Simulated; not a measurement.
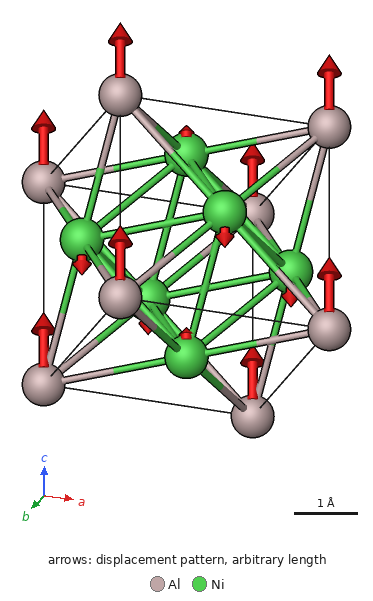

One vibrational mode of solid AlNi$_{3}$ at the zone centre. The red arrows are the displacements of the atoms (eigenvector over the root of the mass), of arbitrary overall length and sign. A ball-and-stick model of the cell of the calculation, seen from a free direction.

These are results of DFT PBE, scalar-relativistic, plane waves, PAW, not measurements. Settings: plane-wave cutoff 420 eV; k-point mesh 14 × 14 × 14; occupations gaussian; smearing width 0.2 eV; collinear spin.

The frequencies depend somewhat on the k-mesh and the smearing.

### Give the symmetry, activity and frequency of this mode.

This is the T₁u mode (triply degenerate; one member of the set is drawn) at 323 cm⁻¹, the highest optical level, infrared-active by symmetry. All motion is along c; the kinetic energy is shared as Al 60 %, Ni 40 %. In this calculation the crystal has no gap, so free carriers would screen its infrared response.

The PBE phonon run behind this took 21 min of wall time on one thread of Arm Neoverse V1, with a peak memory of 1.9 GiB. Launch command: `dft run input.yaml --threads 1 --pin off --max-ram 2560MiB --backend cpu --events-out ev --progress --plain --runs-dir out`. The host was shared with other jobs. The program was a development build.
